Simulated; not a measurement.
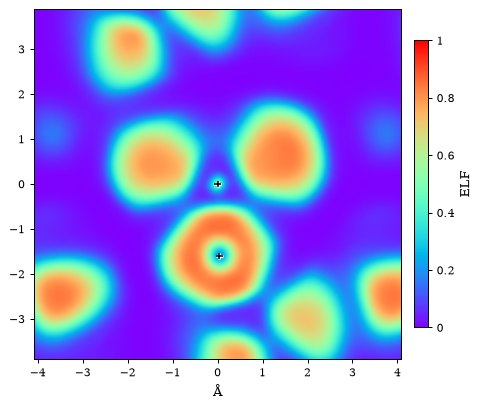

The ELF on a plane through atoms (crosses mark nuclei in the plane).

Theory: DFT LDA, scalar-relativistic, plane waves, PAW.

Candidates:
A. SiO2, a = 5.04 Å, b = 5.04 Å, c = 5.52 Å, α = 90.00°, β = 90.00°, γ = 120.00°. Space group P6₄22; a cell that goes back to a database of computed crystals (as listed there, or changed since), not necessarily the ambient phase.
B. SnO2, a = 3.21 Å, b = 3.21 Å, c = 12.24 Å, α = 90.00°, β = 90.00°, γ = 120.00°. Space group R-3m; a cell that goes back to a database of computed crystals (as listed there, or changed since), not necessarily the ambient phase.

Q: Which candidate gave the map?

A: Candidate A: SiO2 on the (111) plane of the conventional cell, which holds Si and O. Si–O (1.60 Å): the ELF peaks at about 0.85 between the atoms: a short, strongly polar bond.

Wall-clock times: LDA single point (9 atoms), 4.2 s on 2 threads; LDA cell relaxation (3 atoms), 44 s on one thread. They ran on Arm Neoverse V2. Each time covers all that its run computed. The hosts were shared, and the program was a development build.
